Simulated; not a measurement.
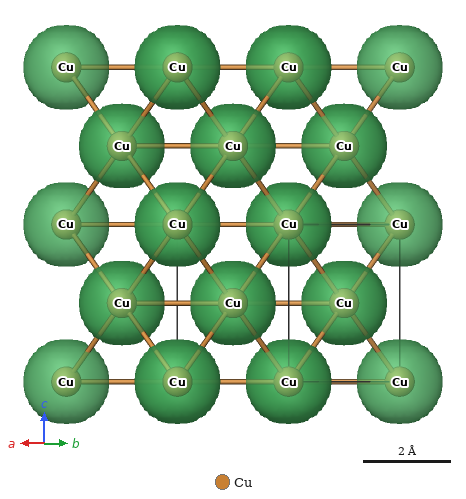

The picture shows: Cu. Isosurface of the valence pseudo-density at 0.4 e/Å³ (green), seen along [110]. Sticks mark near contacts.

Space group Fm-3m; computed pressure about −5 GPa in this cell; computed without spin polarisation.

These are results of DFT, r2SCAN, PAW with the program's default frozen-core files, scalar-relativistic, not measurements.

### Which contacts does the surface bridge?

At this value the density breaks into separate islands; it holds about 90 % of the electrons treated as valence (semicore included). It bridges none of the near contacts. It is pinched off along the shortest Cu–Cu (2.56 Å) contacts. On the grid the lowest density along these lines, outside the cores, is 0.26 e/Å³ (Cu–Cu, 2.56 Å).

### Does the calculation give a band gap?

It has no gap at the Fermi level in this calculation.

The run behind this took 7.4 s (wall time) on one thread (processor not recorded). The command was `dft run input.yaml --threads 1 --pin off --max-ram 2048MiB --backend cpu --events-out ev --progress --plain --runs-dir out`. The program was a development build.
